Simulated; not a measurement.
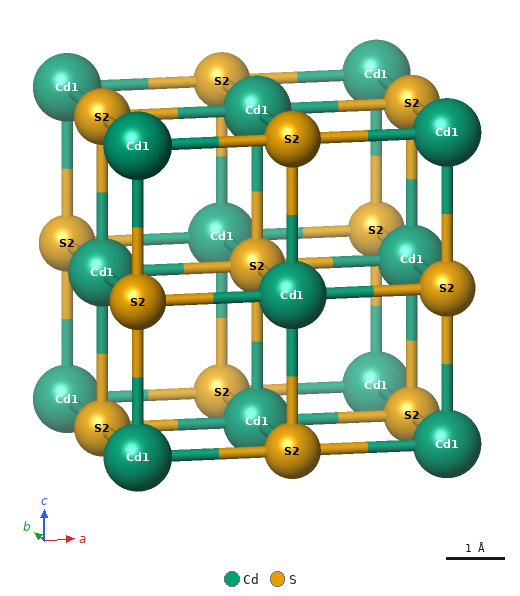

This is a symmetric starting cell of CdS. A ball-and-stick model of the conventional cell (4 times the calculation's cell), seen slightly off an axis. Lengths and directions refer to the drawn axes.

Level of theory: DFT PBEsol, scalar-relativistic, plane waves, PAW. (plane-wave cutoff 420 eV; k-point mesh 12 × 12 × 12; occupations gaussian; smearing width 0.05 eV; no spin polarisation)

Now this is done to it. All lengths are scaled by +2.4 % (volume +7.4 %), the atoms keeping their fractional coordinates. No relaxation follows. The starting cell wasn't computed here and needn't be at equilibrium, so pressure and forces aren't due to the change alone.

Q: What does the calculation give for the changed structure?

A: The pressure is −8.1 GPa (not all of it need come from the change, since the unchanged cell can be under pressure at this level too). All forces vanish by symmetry. Some distances before and after: Cd–S 2.753 → 2.820 Å. The space group stays Fm-3m (No. 225).

The changed structure in the same view:

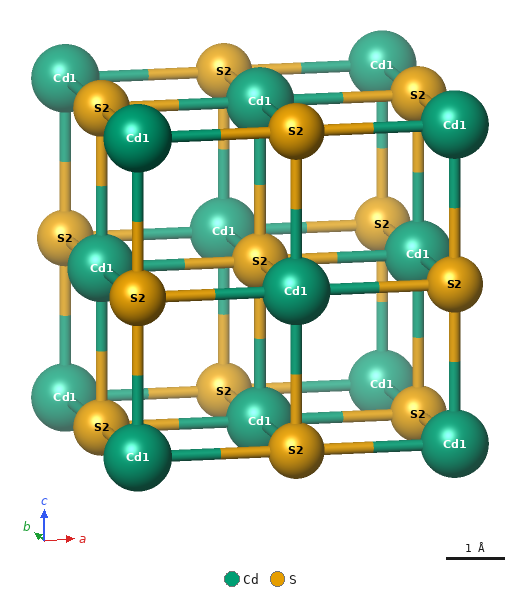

Timing: the PBEsol single point behind this (2 atoms in its input) took 5.5 s of wall time on one thread (processor not recorded). The command was `dft run input.yaml --threads 1 --pin off --max-ram 1331MiB --backend cpu --events-out ev --progress --plain --runs-dir out`. The program was a development build.
